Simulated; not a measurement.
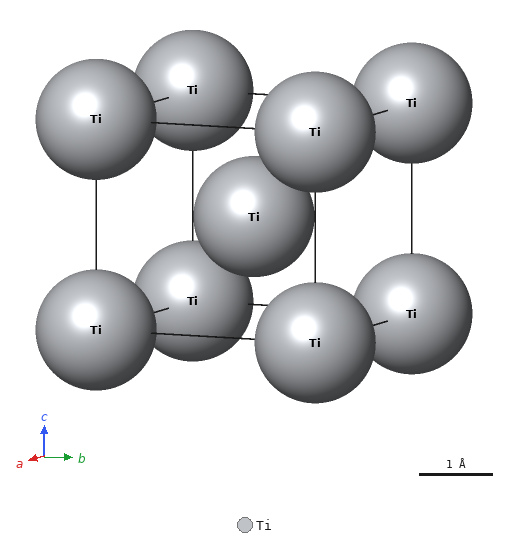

Figure 1. The structure as given in the input (spheres-only view of the cell 2 times as large as that of the calculation, set on its symmetry axes, seen slightly off an axis).

# Single-point calculation of Ti

System: Ti (I4/mmm, 1 atom in the cell).
Method: DFT PBEsol, scalar-relativistic, plane waves, PAW, no spin polarisation.

The structure derives from an entry of the Crystallography Open Database. It belongs to a series of runs on one base structure; here: strain -0.1125 x Voigt [0, 1, 0, 0, 0, 0], atoms carried along.

Output
```
Engine: dft, x86_64-unknown-linux-gnu
Pseudopotentials: kind: paw
Pseudopotential: Ti, paw, valence charge 12, recommended cutoff 420 eV (normal), Ti.paw
Functional definition: PBEsol
  exchange = pbesol_x
  correlation = pbesol_c
Crystal: 1 atoms, lattice volume = 15.688 Å³
Basis set: ecut = 420 eV, 297 PW (Γ), exchange–correlation on 40×40×40 points (8 copies of the dense FFT grid, shifted against one another)
Bands: 10, of which v1, the nominal top of the filled ones, is band 6 counted from 1 (5 counted from 0)
Symmetry: 16 space group operations
Space group: I4/mmm (ITA 139), of the structure as read, at distance tolerance 2.5e-5 Å
k-points: 641 of 8000
Non-local potential: Ti, projectors of the file, l = 0: 3, l = 1: 2, l = 2: 3, l = 3: 1
PAW form: soft (Blöchl's): semilocal exchange-correlation on the pseudo side does not see the compensation charge
PAW frozen core: Ti, regenerated for the run's functional, and the local potential with it (the file was generated under x = pbe(κ = 0.804, μ = 0.2195149727645171), c = pbe(β = 0.06672455060314922))
PAW one-centre angular grid: Ti, 590 points (default); XC on 64 Gauss nodes
Initial density: superposition of atomic densities (neutral atoms: chi_scale 0, normalization atom), corrected by the library's trained network
Initial wavefunctions: pseudopotential atomic-orbital guess
Functional: x = pbesol(κ = 0.804, μ = 0.12345679012345678), c = pbesol(β = 0.046)
SCF iter   1: F=—  HF=-2473.800868 eV  |F-HF|=—  |Δ(HF+E_count)|=         —  Δρ=5.58e-3  dr2=3.03e-3  ethr=1.77e-3  ⟨swp⟩=4.4  Hψ=33239  notcnv=0
preconditioner: auto → none  [metal: Δε(μ)=0.005 eV  Ē_g=4.614 eV  σ=0.150 eV  W_gap=0.02  n_scr=0 (ndim 8)  ℏωp=18.8 eV  f_vac=0.000  D(μ)=1.87/eV (n_scr^D=18)]
SCF iter   2: F=—  HF=-2473.799688 eV  |F-HF|=—  |Δ(HF+E_count)|=   1.18e-3  Δρ=1.49e-3  dr2=2.55e-4  ethr=2.53e-5  ⟨swp⟩=2.1  Hψ=15444  notcnv=0
SCF iter   3: F=—  HF=-2473.799646 eV  |F-HF|=—  |Δ(HF+E_count)|=   4.27e-5  Δρ=7.73e-4  dr2=3.48e-5  ethr=2.13e-6  ⟨swp⟩=2.3  Hψ=8730  notcnv=0
SCF iter   4: F=—  HF=-2473.799649 eV  |F-HF|=—  |Δ(HF+E_count)|=   3.57e-6  Δρ=2.06e-4  dr2=2.53e-6  ethr=2.90e-7  ⟨swp⟩=1.0  Hψ=6407  notcnv=0
iter 5 did not close the SCF: its close was put off for the readings that it lacked (scf_convergence_deferred on its scf_iter line)
SCF iter   5: F=-2473.799650 eV  HF=-2473.799650 eV  |F-HF|=7.99e-9  |Δ(HF+E_count)|=   3.70e-7  Δρ=2.53e-5  dr2=3.44e-8  ethr=2.10e-8  ⟨swp⟩=1.0  Hψ=6407  notcnv=0
SCF iter   6: F=-2473.799650 eV  HF=-2473.799650 eV  |F-HF|=3.68e-11  |Δ(HF+E_count)|=   9.88e-9  Δρ=1.38e-6  dr2=9.02e-11  ethr=2.87e-10  ⟨swp⟩=2.0  Hψ=19374  notcnv=0
SCF 1 converged in 6 iterations: F = -2473.799650 eV  dr2 = 9.02e-11
  greatest PAW one-centre occupation: 0.999 electrons in one spin orbital (limit 2), on the Ti atom at site 0 (counted from 0), in its partial waves of l = 0
SCF converged after 6 iterations
Free energy (F): -2473.799650 eV
Harris-Foulkes:  -2473.799650 eV  (|F-HF|=3.68e-11)
Internal energy: -2473.778585 eV  (E = F + TS)
E sigma→0 (E₀):  -2473.789117 eV
Entropy (-TS):   -0.021065 eV (-21.065 meV/atom)
Fermi energy:    14.688691 eV
--- Per-component energies (eV) ---
  E_band       = -135.834104
  E_kinetic    = 275.233763
  E_local      = -758.620409  (includes V_loc(G=0)·N_el)
  E_nonlocal   = 9.978868
  E_hartree    = 315.835679
  E_xc         = -97.494918
  E_vxc        = -122.571949  (∫ρ·V_xc dr)
  E_paw        = -1023.103769  (= ΣΔE_a)
  E_vpaw       = -171.525792  (= ΣTr[D̂ρ^β])
  E_aug_tail   = 0.000123  (compensation charges beyond the density's cutoff)
  E_ewald      = -1195.747306
  E_core_change = 0.139384  (= ΣΔE_core)
  E_smearing   = -0.021065  (= −TS)
  E_closure    = 0.000000  (closes the sum)
  Σ components = -2473.799650   (vs F -2473.799650, Δ=0.00e0)
--- Forces (eV/Å), atoms counted from 1 ---
  atom   1  Ti     0.00000000    -0.00000000     0.00000000
  max |Σ_I F_I| component: 2.47e-32 eV/Å
--- Stress (GPa, compression-positive) ---
        7.268875       0.000000       0.000000
        0.000000       5.419033      -0.000000
        0.000000       0.000000       7.268875
  P = ⅓ Tr σ = 6.6523 GPa (66.523 kbar)
--- Band table (eV; the first three rows and the last of 641) ---
  k-point 0: bands = ["-41.4233", "-17.2536", "-17.2536", "-17.2355", "8.5366", "15.0956", "16.1474", "16.1474", "17.0000", "18.2306"]
  k-point 1: bands = ["-41.4180", "-17.2711", "-17.2612", "-17.2445", "8.6359", "15.1167", "16.1204", "16.1422", "17.0126", "18.1814"]
  k-point 2: bands = ["-41.4028", "-17.3402", "-17.2832", "-17.2518", "8.9272", "15.1347", "16.0178", "16.1782", "17.0692", "18.0597"]
  k-point 640: bands = ["-41.0919", "-17.9485", "-17.9485", "-17.7231", "12.0008", "12.3468", "19.0525", "19.0525", "19.2944", "22.7120"]
```

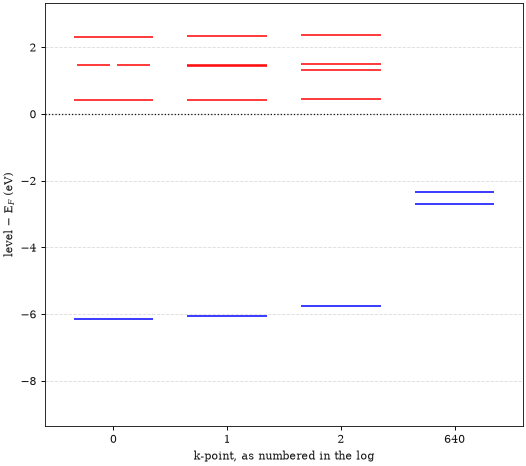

Figure 2. Kohn–Sham levels near the Fermi level (dotted) at the few k-points that the log prints; levels within 0.02 eV of each other stand side by side. The system is metallic on the full mesh.

The run was set up as follows.

Input
```yaml
crystal:
  lattice:
    - [-1.641, 1.4563875, 1.641]
    - [1.641, -1.4563875, 1.641]
    - [1.641, 1.4563875, -1.641]
  atoms:
    - { symbol: Ti, position: [0.0, 0.0, 0.0] }
basis:
  ecutwfc: 420
kpoints:
  mp_grid: { grid: [20, 20, 20] }
hamiltonian:
  xc: pbesol
scf:
  occupations: { method: gaussian, width: 0.15 }
output:
  forces: true
  stress: true
  eigenvalues: true
```

Launch command:
```bash
dft run input.yaml --threads 1 --pin off --max-ram 1228MiB --backend cpu --events-out ev --progress --plain --runs-dir out
```

Summary

- outcome: converged
- space group (tolerance 0.01 Å): I4/mmm (139)
- electrons treated: 12
- free energy: −2473.7996 eV
- Fermi energy: 14.689 eV
- gap on the k-point mesh: none (metallic)
- pressure: 6.65 GPa
- largest force (length of the vector): under 0.001 eV/Å
- hardware: 1 thread of an x86-64 CPU, shared host
- wall time: 9.4 s
- peak memory: 0.45 GiB

Notes

The cell is under a pressure of 6.7 GPa at this level, so it is not at its volume of zero pressure.
